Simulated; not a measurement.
# EuNiGe₃: what the fields show

The calculation's input:

```
crystal:
  lattice:
    - [-2.16576158, 2.16576158, 4.90647987]
    - [2.16576158, -2.16576158, 4.90647987]
    - [2.16576158, 2.16576158, -4.90647987]
  atoms:
    - { symbol: Eu, position: [-0.003168, 0.006258, 0.00373], spin: 7.0 }
    - { symbol: Ge, position: [0.594985, 0.58231, 0.013469] }
    - { symbol: Ge, position: [0.751961, 0.265189, 0.513867] }
    - { symbol: Ge, position: [0.259168, 0.748695, 0.507652] }
    - { symbol: Ni, position: [0.343661, 0.346345, -0.008284], spin: 1.0 }
hamiltonian:
  xc: pbe
  pseudopotentials: { kind: paw }
magnetization:
  spin_polarized: true
kpoints:
  mp_grid: { grid: [9, 9, 9] }
scf:
  occupations: { method: fermi_dirac, width: 0.05 }
output:
  forces: true
  stress: true
  eigenvalues: true
  write_density: true
  write_potential: true
  elf: true
  volumetric_format: npy
```

Launched as:

```sh
dft run input.yaml --threads 2 --pin off --max-ram 5120MiB --backend cpu --events-out ev --progress --plain --runs-dir out
```

Below, planes, directions and counts refer to the conventional cell (a = 4.33 Å, b = 4.33 Å, c = 5.78 Å, α = 111.99°, β = 111.99°, γ = 90.00°).

Space group P1; a structure from a database of computed crystals, not necessarily the ambient phase; changed on purpose from its base cell (atoms moved at random by about 0.05 A); not relaxed (largest force 0.5 eV/Å); no Hubbard U on the f states and no spin–orbit coupling; spin-polarised.

All numbers below come from Kohn-Sham DFT of a periodic cell, PBE, built-in PAW.

The density is the valence pseudo-density of a PAW calculation; it isn't the true density close to the nuclei.

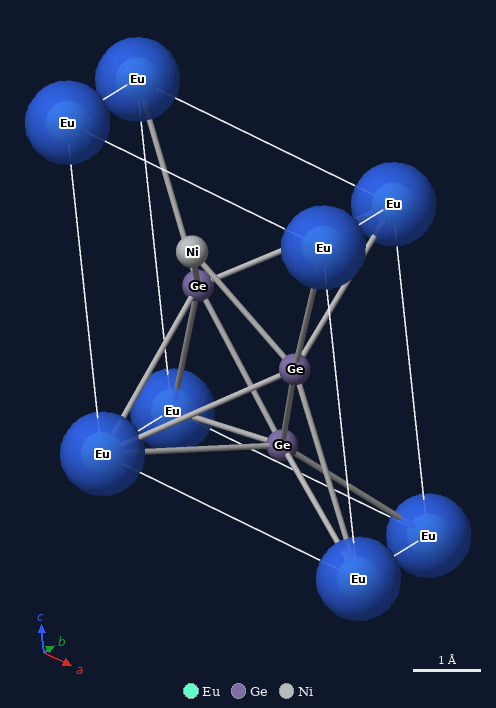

Figure 1. Isosurface of the magnetisation density (up minus down) at +1.5 e/Å³ (blue), seen slightly off an axis. Sticks mark near contacts.

**Describe the spin distribution.**

The spin density sits on Eu: +6.7 μB in one cell of 5 atoms: parallel moments, as they must be, since the calculation's own cell holds one magnetic site. The cell of the calculation (5 atoms) carries 6.8 μB of net spin moment.

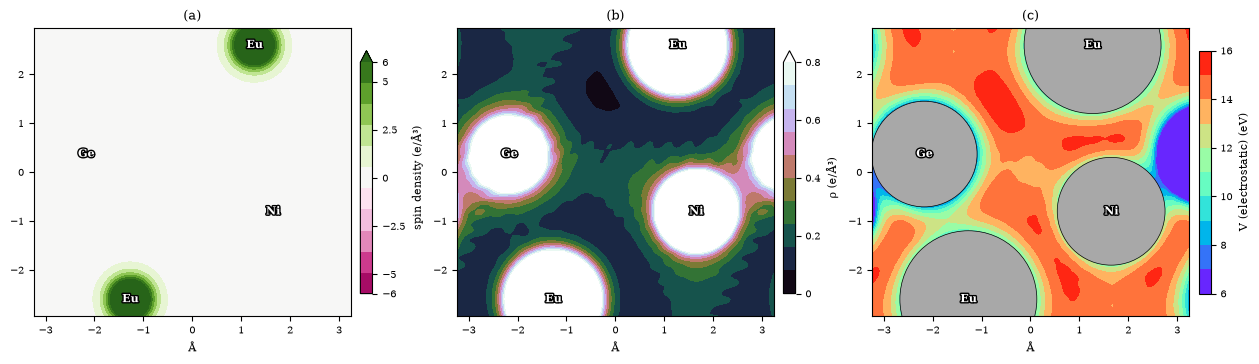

Figure 2. (a) magnetisation density (up minus down); (b) valence pseudo-density; (c) electrostatic potential (local pseudopotential plus Hartree) felt by an electron on the (11̄0) plane of the conventional cell. Grey discs cover the atomic cores in the potential map.

**Read the bonding off the picture.**

- Atoms in the plane: Eu, Ge and Ni.
- Eu–Ge (3.10 Å): the density is about 0.17 e/Å³ at the midpoint.
- Between the atoms the lowest density in this plane is 0.07 e/Å³.
- Outside the cores the potential energy rises away from the atoms and is highest about 1.8 Å from the nearest atoms; its zero is arbitrary.

**Does the calculation make it a metal, or give it a gap?**

It has no gap at the Fermi level at this level of theory.

Run time: the PBE single point behind this (5 atoms in its input) took 9 min of wall time on 2 threads of Arm Neoverse V1, with a peak memory of 2.2 GiB. The host was shared, and the program was a development build.
